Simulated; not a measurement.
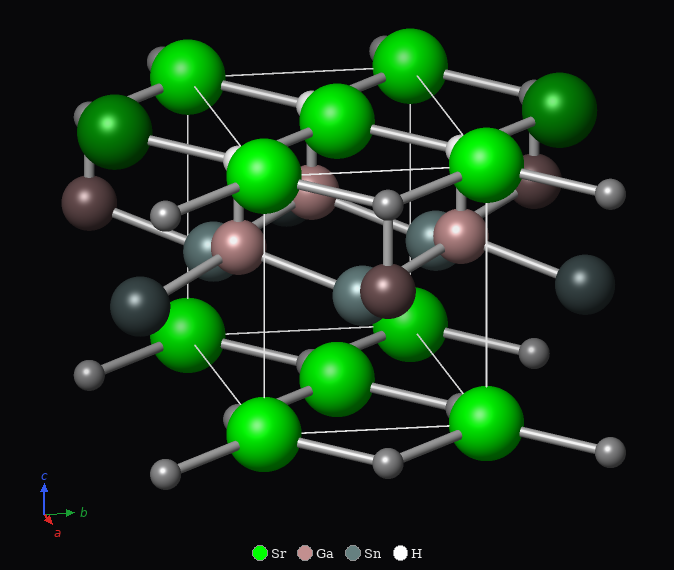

A ball-and-stick rendering, viewed slightly off an axis. The edges of the conventional unit cell are marked. The first bonded neighbours in the surrounding cells are also shown, in fainter colours.

SrGaSnH, space group Cm (No. 8), a = 7.706 Å, b = 4.372 Å, c = 5.150 Å, α = 90.00°, β = 90.00°, γ = 90.00°. It goes back to a structure listed in the Materials Project. The cell was then strained or its atoms displaced on purpose. It went into a calculation with the program.

This one geometry was computed with an electronic-structure code (DFT, plane waves, PAW) at three levels of theory: PBE, r2SCAN and HSE06. It was relaxed with r2SCAN and then strained.

How does the band gap change with the level of theory?

Answer. PBE: a gap of 0.36 eV, indirect; r2SCAN: a gap of 0.64 eV, indirect; HSE06: a gap of 0.79 eV, indirect.

Collect the results in a table.

Answer.
| level | cutoff (eV) | k-mesh of the run's cell | gap (eV) | pressure (GPa) |
| --- | --- | --- | --- | --- |
| PBE | 420 | 6×6×6 | 0.36 | 2.2 |
| r2SCAN | 500 | 6×6×6 | 0.64 | 1.0 |
| HSE06 | 420 | 6×6×4 | 0.79 | 1.2 |

Gaps are taken on the k-mesh, the band path or extra points of each run.

Wall-clock times with 4 atoms in the input: PBE single point, 5.7 s; r2SCAN single point, 14 s; HSE06 single point, 2.2 min. They ran on 4 threads of Arm Neoverse V1. This isn't a like-for-like benchmark. The hosts were shared, and the program was a development build.
